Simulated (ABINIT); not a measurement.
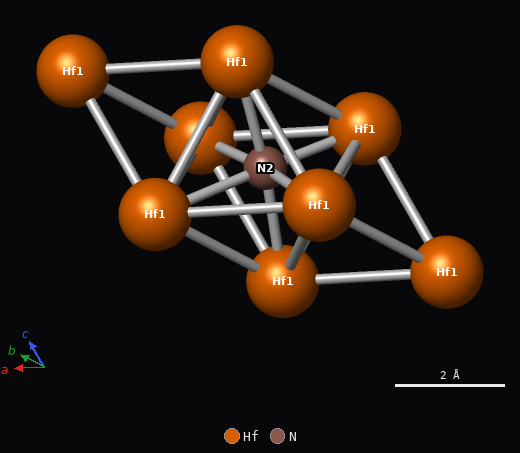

Fig. 1: The structure as given in the input (ball-and-stick view of the cell of the calculation, seen at an oblique angle; atoms are numbered from 1 in the order of the input). An atom can appear more than once, as a periodic image. Near neighbours in the periodic cell (some may lie outside the picture): Hf has 12 Hf at 3.19 Å and 6 N at 2.15 to 2.36 Å; N has 6 Hf at 2.15 to 2.36 Å.

## HfN: single-point calculation

- system: HfN (P1, 2 atoms in the cell)
- method: Kohn-Sham DFT of a periodic cell, PBEsol, JTH PAW PBE v2.0, no spin polarisation (ABINIT 10.8.3)

The structure derives from an entry of the Crystallography Open Database.

### Log
```
.Version 10.8.3 of ABINIT
 Symmetries : space group P1 (#  1); Bravais aP (primitive triclinic)
================================================================================
 Values of the parameters that define the memory need of the present run
     intxc =       0    ionmov =       0      iscf =      17    lmnmax =      18
     lnmax =       6     mgfft =      24  mpssoang =       3    mqgrid =    3001
     natom =       2  nloc_mem =       2    nspden =       1   nspinor =       1
    nsppol =       1      nsym =       1    n1xccc =       1    ntypat =       2
    occopt =       6   xclevel =       2
       mpw =         995          nfft =       13824          nkpt =         260
 PAW method is used; the additional fine FFT grid is defined by:
   mgfftf=        32    nfftf =     32768
================================================================================
================================================================================

--------------------------------------------------------------------------------
------------- Echo of variables that govern the present computation ------------
--------------------------------------------------------------------------------
 -outvars: echo values of preprocessed input variables --------
            acell      6.0291065698E+00  6.0291065698E+00  6.0291065698E+00 Bohr
              amu      1.78490000E+02  1.40067400E+01
        boxcutmin      1.70000000E+00
        bxctmindg      1.70000000E+00
          chkprim           0
      chksymtnons           0
             ecut      2.60000000E+01 Hartree
                       outvar_i_n : Printing only first  50 k-points.
              ixc     -116133
                       outvar_i_n : Printing only first  50 k-points.
         kptrlatt        8    0    0      0    8    0      0    0    8
          kptrlen      4.82328526E+01
            natom           2
            nband          13
            ngfft          24      24      24
          ngfftdg          32      32      32
             nkpt         260
            nstep         100
             nsym           1
           ntypat           2
                       prtocc : prtvol=0, do not print more k-points.
           occopt           6
        pawecutdg      4.80000000E+01 Hartree
         pawxcdev           0
           prtden           0
        prtebands           0
           prteig           0
            prtwf           0
            rprim      0.0000000000E+00  7.0710678120E-01  7.0710678120E-01
                       7.0710678120E-01  0.0000000000E+00  7.0710678120E-01
                       7.0710678120E-01  7.0710678120E-01  0.0000000000E+00
          spgroup           1
           tolsym      1.00000000E-06
           tolvrs      1.00000000E-09
           tsmear      3.67493222E-03 Hartree
            typat      1  2
           useylm           1
                       outvars : Printing only first  50 k-points.
           xangst     -4.5841920001E-03  2.7135168000E-02  8.3688576001E-02
                       2.2932262560E+00  2.2570445280E+00  2.2326819840E+00
            xcart     -8.6628673887E-03  5.1278035901E-02  1.5814848851E-01
                       4.3335695686E+00  4.2651960120E+00  4.2191574761E+00
             xred      2.5578000000E-02  1.1518000000E-02 -1.3550000000E-02
                       4.8681300000E-01  5.0285100000E-01  5.1365000000E-01
            znucl       72.00000    7.00000

================================================================================

 chkinp: Checking input parameters for consistency.

================================================================================
== DATASET  1 ==================================================================

--- !DatasetInfo
iteration_state: {dtset: 1, }
dimensions: {natom: 2, nkpt: 260, mband: 13, nsppol: 1, nspinor: 1, nspden: 1, mpw: 995, }
cutoff_energies: {ecut:  26.0, pawecutdg:  48.0, }
electrons: {nelect:   1.70000000E+01, charge:   0.00000000E+00, occopt:   6.00000000E+00, tsmear:   3.67493222E-03, }
meta: {optdriver: 0, ionmov: 0, optcell: 0, iscf: 17, paral_kgb: 0, }
...

 Real(R)+Recip(G) space primitive vectors, cartesian coordinates (Bohr,Bohr^-1):
 R(1)=  0.0000000  4.2632221  4.2632221  G(1)= -0.1172822  0.1172822  0.1172822
 R(2)=  4.2632221  0.0000000  4.2632221  G(2)=  0.1172822 -0.1172822  0.1172822
 R(3)=  4.2632221  4.2632221  0.0000000  G(3)=  0.1172822  0.1172822 -0.1172822
 Unit cell volume ucvol=  1.5496866E+02 bohr^3
 Angles (23,13,12)=  6.00000000E+01  6.00000000E+01  6.00000000E+01 degrees

 Coarse grid specifications (used for wave-functions):

 getcut: wavevector=  0.0000  0.0000  0.0000  ngfft=  24  24  24
         ecut(hartree)=     26.000   => boxcut(ratio)=   1.73423

 Fine grid specifications (used for densities):

 getcut: wavevector=  0.0000  0.0000  0.0000  ngfft=  32  32  32
         ecut(hartree)=     48.000   => boxcut(ratio)=   1.70181

--- Pseudopotential description ------------------------------------------------
- pspini: atom type   1  psp file is ./Hf.GGA_PBE-JTH.xml
 Pseudopotential format is: paw10
 basis_size (lnmax)=  6 (lmn_size= 18), orbitals=   0   0   1   1   2   2
 Spheres core radius: rc_sph= 2.41119446
 Shapefunction is SIN type: shapef(r)=[sin(pi*r/rshp)/(pi*r/rshp)]**2
 Radius for shape functions =  2.41119446
 Compensation charge density is not taken into account in XC energy/potential

- pspini: atom type   2  psp file is ./N.GGA_PBE-JTH.xml
 Pseudopotential format is: paw10
 basis_size (lnmax)=  4 (lmn_size=  8), orbitals=   0   0   1   1
 Spheres core radius: rc_sph= 1.20497474
 Shapefunction is SIN type: shapef(r)=[sin(pi*r/rshp)/(pi*r/rshp)]**2
 Radius for shape functions =  1.00243812
 Compensation charge density is not taken into account in XC energy/potential

   1.63067352E+03                                ecore*ucvol(ha*bohr**3)
--------------------------------------------------------------------------------

================================================================================

--- !BeginCycle
iteration_state: {dtset: 1, }
solver: {iscf: 17, nstep: 100, nline: 4, wfoptalg: 10, }
tolerances: {tolvrs: 1.00E-09, }
...

     iter   Etot(hartree)      deltaE(h)  residm     nres2
 ETOT  1  -58.662578985537    -5.866E+01 6.781E+00 1.687E+00
 ETOT  2  -60.249947235825    -1.587E+00 1.499E-01 8.919E+00
 ETOT  3  -60.236287092251     1.366E-02 9.309E-02 5.183E+00
 ETOT  4  -60.214923566546     2.136E-02 3.634E-02 3.761E-01
 ETOT  5  -60.216717022321    -1.793E-03 1.211E-02 8.167E-02
 ETOT  6  -60.216517869219     1.992E-04 2.154E-02 1.831E-02
 ETOT  7  -60.216458860598     5.901E-05 1.004E-02 1.188E-02
 ETOT  8  -60.216443843249     1.502E-05 4.657E-03 5.513E-04
 ETOT  9  -60.216443890862    -4.761E-08 6.261E-03 3.851E-04
 ETOT 10  -60.216443326059     5.648E-07 1.964E-03 1.612E-04
 ETOT 11  -60.216443021291     3.048E-07 1.402E-03 2.465E-05
 ETOT 12  -60.216442996042     2.525E-08 6.180E-04 6.658E-06
 ETOT 13  -60.216442982172     1.387E-08 3.928E-04 1.416E-08
 ETOT 14  -60.216442982582    -4.102E-10 4.941E-04 5.694E-09
 ETOT 15  -60.216442982554     2.818E-11 3.523E-04 1.182E-09
 ETOT 16  -60.216442982547     6.921E-12 5.122E-04 1.023E-10

 At SCF step   16       nres2   =  1.02E-10 < tolvrs=  1.00E-09 =>converged.

 Cartesian components of stress tensor (hartree/bohr^3)
  sigma(1 1)=  7.44137390E-05  sigma(3 2)=  4.55954273E-06
  sigma(2 2)=  9.31122591E-05  sigma(3 1)= -7.69202838E-06
  sigma(3 3)= -4.24489036E-05  sigma(2 1)= -4.20532088E-06

--- !ResultsGS
iteration_state: {dtset: 1, }
comment   : Summary of ground state results
lattice_vectors:
- [  0.0000000,   4.2632221,   4.2632221, ]
- [  4.2632221,   0.0000000,   4.2632221, ]
- [  4.2632221,   4.2632221,   0.0000000, ]
lattice_lengths: [   6.02911,    6.02911,    6.02911, ]
lattice_angles: [ 60.000,  60.000,  60.000, ] # degrees, (23, 13, 12)
lattice_volume:   1.5496866E+02
convergence: {deltae:  6.921E-12, res2:  1.023E-10, residm:  5.122E-04, diffor: null, }
etotal    :  -6.02164430E+01
entropy   :   0.00000000E+00
fermie    :   8.18738986E-02
cartesian_stress_tensor: # hartree/bohr^3
- [  7.44137390E-05,  -4.20532088E-06,  -7.69202838E-06, ]
- [ -4.20532088E-06,   9.31122591E-05,   4.55954273E-06, ]
- [ -7.69202838E-06,   4.55954273E-06,  -4.24489036E-05, ]
pressure_GPa:  -1.2266E+00
xred      :
- [  2.5578E-02,   1.1518E-02,  -1.3550E-02, Hf]
- [  4.8681E-01,   5.0285E-01,   5.1365E-01,  N]
cartesian_forces: # hartree/bohr
- [  8.85029523E-03,  -5.22535681E-03,  -2.48492149E-02, ]
- [ -8.85029523E-03,   5.22535681E-03,   2.48492149E-02, ]
force_length_stats: {min:   2.68908081E-02, max:   2.68908081E-02, mean:   2.68908081E-02, }
...

 Integrated electronic density in atomic spheres:
 ------------------------------------------------
 Atom  Sphere_radius  Integrated_density
    1        2.41119          9.70020069
    2        1.20497          2.55576946

================================================================================

 ----iterations are completed or convergence reached----

 Mean square residual over all n,k,spin=   62.784E-08; max=  51.217E-05
 reduced coordinates (array xred) for    2 atoms
       0.025578000000      0.011518000000     -0.013550000000
       0.486813000000      0.502851000000      0.513650000000
 rms dE/dt=  8.4321E-02; max dE/dt=  1.2863E-01; dE/dt below (all hartree)
    1       0.128629883838      0.068287007444     -0.015693205309
    2      -0.127799276394     -0.068126889905      0.015214630135

 cartesian coordinates (angstrom) at end:
    1     -0.00458419200007     0.02713516800040     0.08368857600123
    2      2.29322625603378     2.25704452803325     2.23268198403289

 cartesian forces (hartree/bohr) at end:
    1      0.00885029523252    -0.00522535681413    -0.02484921493053
    2     -0.00885029523252     0.00522535681413     0.02484921493053
 frms,max,avg= 1.5525415E-02 2.4849215E-02   6.738E-05 -1.125E-05 -8.616E-05 h/b

 cartesian forces (eV/Angstrom) at end:
    1      0.45510047894073    -0.26869865086627    -1.27779800775776
    2     -0.45510047894073     0.26869865086627     1.27779800775776
 frms,max,avg= 7.9834895E-01 1.2777980E+00   3.465E-03 -5.787E-04 -4.431E-03 e/A
 length scales=  6.029106569839  6.029106569839  6.029106569839 bohr
              =  3.190465796700  3.190465796700  3.190465796700 angstroms
 Fermi (or HOMO) energy (hartree) =   0.08187   Average Vxc (hartree)=  -0.47966
 Eigenvalues (hartree) for nkpt= 260  k points:
 kpt#   1, nband= 13, wtk=  0.00195, kpt=  0.0000  0.0000  0.0000 (reduced coord)
  -2.21820   -1.05716   -1.05646   -1.05637   -0.55771   -0.03493   -0.03373   -0.03252
   0.07016    0.07762    0.08051    0.15009    0.16128
      occupation numbers for kpt#   1
   2.00000    2.00000    2.00000    2.00000    2.00000    2.00000    2.00000    2.00000
   2.00006    2.06945    1.58381    0.00000    0.00000
 prteigrs : prtvol=0 or 1, do not print more k-points.

--- !EnergyTerms
iteration_state     : {dtset: 1, }
comment             : Components of total free energy in Hartree
kinetic             :  1.13887273466770E+01
hartree             :  6.06653547905055E+00
xc                  : -1.17138138823609E+01
Ewald energy        : -5.30656600640192E+01
psp_core            :  1.05226017661616E+01
local_psp           : -4.44175243529132E+00
PAW spherical_terms : -1.89730626313085E+01
internal            : -6.02164244210908E+01
'-kT*entropy'       : -1.41281926131937E-05
total_energy        : -6.02164385492834E+01
total_energy_eV     : -1.63857276772193E+03
...

--- !EnergyTermsDC
iteration_state     : {dtset: 1, }
comment             : '"Double-counting" decomposition of free energy'
band_energy         : -1.25812054217663E+01
Ewald energy        : -5.30656600640192E+01
psp_core            :  1.05226017661616E+01
xc_dc               : -1.05400545384948E+01
PAW spherical_terms :  5.44788940376412E+00
internal            : -6.02164288543545E+01
'-kT*entropy'       : -1.41281926131937E-05
total_energy_dc     : -6.02164429825471E+01
total_energy_dc_eV  : -1.63857288835718E+03
...

--- !EnergyTermsWithPAWCore
iteration_state     : {dtset: 1, }
comment             : 'Components of total free energy, including PAW core contributions'
Total energy        : -1.51286864382640E+04
Total energy DC     : -1.51286864426972E+04
Total energy (eV)   : -4.11672530065935E+05
Total energy DC (eV): -4.11672530186570E+05
...

 Cartesian components of stress tensor (hartree/bohr^3)
  sigma(1 1)=  7.44137390E-05  sigma(3 2)=  4.55954273E-06
  sigma(2 2)=  9.31122591E-05  sigma(3 1)= -7.69202838E-06
  sigma(3 3)= -4.24489036E-05  sigma(2 1)= -4.20532088E-06

-Cartesian components of stress tensor (GPa)         [Pressure= -1.2266E+00 GPa]
- sigma(1 1)=  2.18932779E+00  sigma(3 2)=  1.34146379E-01
- sigma(2 2)=  2.73945724E+00  sigma(3 1)= -2.26307288E-01
- sigma(3 3)= -1.24888986E+00  sigma(2 1)= -1.23724812E-01

== END DATASET(S) ==============================================================
================================================================================

 -outvars: echo values of variables after computation  --------
            acell      6.0291065698E+00  6.0291065698E+00  6.0291065698E+00 Bohr
           etotal     -6.0216442983E+01
            fcart      8.8502952325E-03 -5.2253568141E-03 -2.4849214931E-02
                      -8.8502952325E-03  5.2253568141E-03  2.4849214931E-02
            rprim      0.0000000000E+00  7.0710678120E-01  7.0710678120E-01
                       7.0710678120E-01  0.0000000000E+00  7.0710678120E-01
                       7.0710678120E-01  7.0710678120E-01  0.0000000000E+00
           strten      7.4413739024E-05  9.3112259105E-05 -4.2448903580E-05
                       4.5595427322E-06 -7.6920283775E-06 -4.2053208802E-06
           xangst     -4.5841920001E-03  2.7135168000E-02  8.3688576001E-02
                       2.2932262560E+00  2.2570445280E+00  2.2326819840E+00
             xred      2.5578000000E-02  1.1518000000E-02 -1.3550000000E-02
                       4.8681300000E-01  5.0285100000E-01  5.1365000000E-01
 Calculation completed.
```

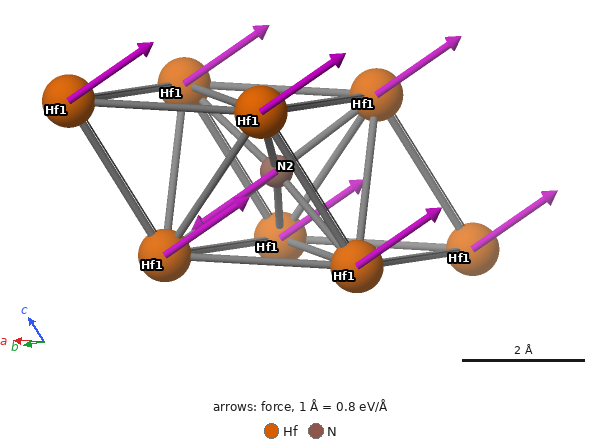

Fig. 2: Forces on the atoms as pink arrows (ball-and-stick view of the cell of the calculation, seen at an oblique angle; atoms are numbered from 1 in the order of the input). The largest act on Hf1 (1.38 eV/Å); N2 (1.38 eV/Å). The geometry is not a stationary point of this energy.

This output came from the following input.

### Input
```
pp_dirpath "./"
pseudos "Hf.GGA_PBE-JTH.xml, N.GGA_PBE-JTH.xml"

acell 3.1904657967 3.1904657967 3.1904657967 Angstrom
rprim
     0.0000000000     0.7071067812     0.7071067812
     0.7071067812     0.0000000000     0.7071067812
     0.7071067812     0.7071067812     0.0000000000
ntypat 2
znucl 72 7
natom 2
typat 1 2
xred
     0.0255780000     0.0115180000    -0.0135500000
     0.4868130000     0.5028510000     0.5136500000
chkprim 0
chksymtnons 0
tolsym 1.0e-6

ecut 26.0
pawecutdg 48.0
pawxcdev 0

kptopt 1
ngkpt 8 8 8
nshiftk 1
shiftk 0.0 0.0 0.0

ixc -116133

nband 13
occopt 6
tsmear 0.1 eV

nstep 100
tolvrs 1.0e-9
boxcutmin 1.7

iomode 3
prtwf 0
prtden 0
prteig 0
prtebands 0
```

Launch command:
```bash
abinit run.abi > log 2>&1
```

### Results in brief

| quantity | value |
| --- | --- |
| outcome | converged |
| space group (tolerance 0.01 Å) | P1 (1) |
| electrons treated | 17 |
| free energy | −1638.5729 eV |
| Fermi energy | 2.228 eV |
| gap on the k-point mesh | none (metallic) |
| pressure | −1.23 GPa |
| largest force (length of the vector) | 1.383 eV/Å |
| hardware | 1 thread of Arm Neoverse V1, 24 GiB of memory available, shared host |
| wall time | 1.8 min |
| peak memory | 0.21 GiB |

Spin–orbit coupling is left out, which matters for Hf. The cell holds an odd number of electrons but the run has no spin polarisation.
